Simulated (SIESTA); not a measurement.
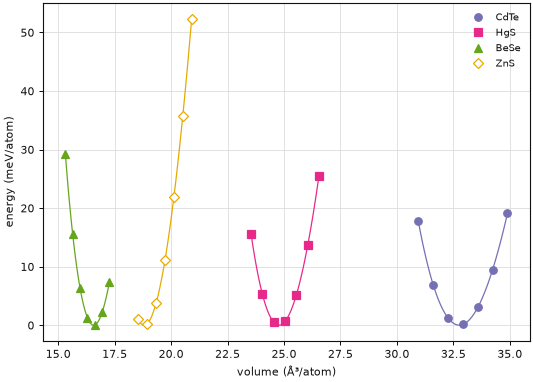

The figure shows the energy against volume, with one curve for each compound, for BeSe, CdTe, HgS and ZnS (all in space group F-43m (No. 216)).

Calculation (SIESTA 5.4.2): DFT in numerical atomic orbitals with pseudopotentials, no spin polarisation; energies at scaled volumes of the given cell, shape and fractions fixed, counted from the fit's minimum, third-order Birch-Murnaghan fit. Level: LDA.

occupations Fermi–Dirac; smearing width 0.05 eV; potentials PseudoDojo 0.4 standard, converted to PSML, two zetas on semicore shells.

Settings that differ: CdTe: k mesh 7×7×7; HgS: k mesh 8×8×8; BeSe: k mesh 9×9×9; ZnS: k mesh 9×9×9.

Order the curves by fitted equilibrium volume, smallest first.

Answer. BeSe 16.571, ZnS 18.806, HgS 24.778, CdTe 32.765 Å³/atom.

Limits of the calculation: mulliken charges of long orbitals; short basis over semicore shells (HgS, BeSe, ZnS); spin-orbit coupling left out, heavy elements (HgS); valence orbitals made in semicore potential (HgS, ZnS).

Cost: 4 timed runs behind this (LDA equation of state; inputs of 2 atoms) took 1.9 to 9 min of wall time each, on one thread of various Arm Neoverse and Intel Xeon processors. The hosts were shared with other jobs.
